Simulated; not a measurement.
The input:

```
crystal:
  lattice:
    - [2.99129177, 1.72702362, 4.76101395]
    - [-2.99129177, 1.72702362, 4.76101395]
    - [0.0, -3.45404724, 4.76101395]
  atoms:
    - { symbol: O, position: [0.0, 0.0, 0.5] }
    - { symbol: O, position: [0.5, 0.0, 0.0] }
    - { symbol: O, position: [0.0, 0.5, 0.0] }
    - { symbol: Sn, position: [0.24013, 0.24013, 0.24013] }
    - { symbol: Sn, position: [0.75987, 0.75987, 0.75987] }
    - { symbol: K, position: [0.0, 0.0, 0.0] }
    - { symbol: K, position: [0.5, 0.5, 0.5] }
  symmetry: { tolerance: 0.0003 }
kpoints:
  mp_grid: { grid: [5, 5, 5], shift: [0, 0, 0] }
  band_path:
    path:
      - [0.5, -0.25438821, 0.25438821]
      - [0.5, 0.0, 0.0]
      - [0.0, 0.0, 0.0]
      - [0.3771941, -0.3771941, 0.0]
    npoints: 17
magnetization:
  spin_polarized: false
scf:
  occupations: { method: fermi_dirac }
  lower_state_search: "off"
  max_iter: 200
hamiltonian:
  pseudopotentials: { kind: paw }
  xc: r2scan
basis:
  ecutwfc: 500
  fft_grid_basis: typed
output:
  forces: true
  stress: true
  eigenvalues: true
  bader: true
  populations: true
  elf: true
  write_potential: true
  volumetric_format: npy
  dos:
    e_range: [-12, 8]
    de: 0.05
    projected: { site_lists: { K: [K], O: [O], Sn: [Sn] } }
checkpoint:
  read: saved_state
```

What Bader charges does it give?

The Bader charges are Sn +1.26 e, K +0.82 e and O −1.39 e. Summed over the cell, Sn gives up most (2.5 e) and O takes most (4.2 e).

The atoms aren't at rest in this cell (largest force 0.6 eV/Å), so the relaxed material can differ.

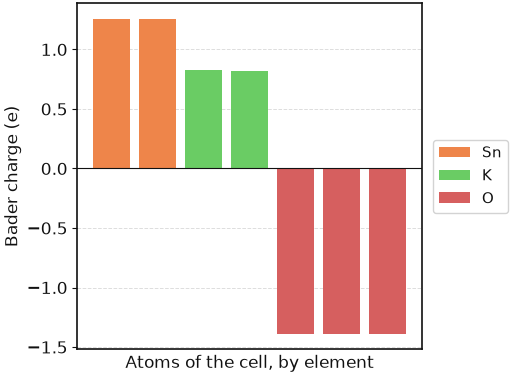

Bader charges of the atoms (positive: electrons lost).

Timing: the run behind this (7 atoms in its input) needed 59 s of wall time on one thread (processor not recorded). The program was a development build.
